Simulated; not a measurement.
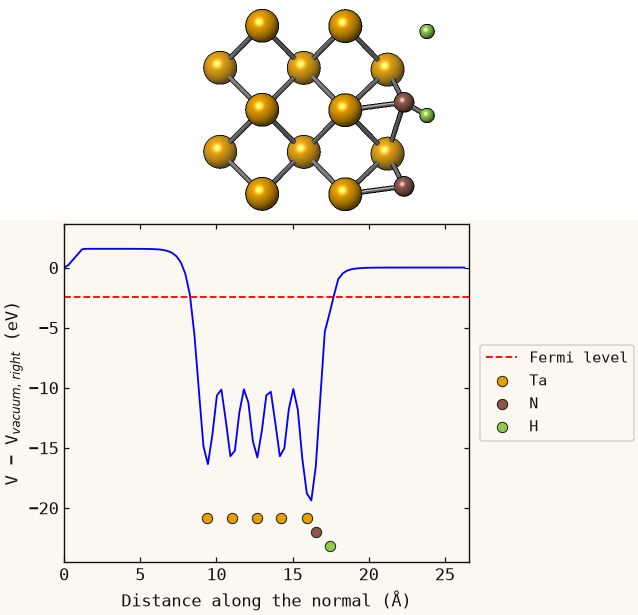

Describe the figure.

Plane-averaged electrostatic potential energy of an electron across the slab; circles at the bottom mark the heights of the atoms (positions after relaxation). The structure is drawn too. System: a (100) slab cut from Ta (Im-3m), of composition Ta5HN (not the bulk's), ended by Ta planes, 7 atoms in the cell. Method: DFT PBEsol, scalar-relativistic, plane waves, PAW, no spin polarisation, 9×9×1 k mesh, 420 eV cutoff, Gaussian smearing of 0.1 eV.

The work function is 2.49 eV at the right face and 4.05 eV at the left. The vacuum level is 1.56 eV higher at the left than at the right, so the slab carries a dipole along its normal; the ramp in the vacuum, at or near the edge of the plot, is the dipole correction that keeps each side flat. The outermost atoms are 8.1 Å apart, which leaves 18.5 Å of vacuum in a cell 26.6 Å high.

The electron count is odd and the run has no spin polarisation, so a magnetic state may lie lower. Spin-orbit coupling is left out, which matters for Ta.

Run time: the PBEsol relaxation behind this (7 atoms in its input) took 2.9 min of wall time on 2 threads of AMD EPYC 9R45 (Zen 5), with a peak memory of 0.8 GiB. The host was shared, so the time is rough. The program was a development build.
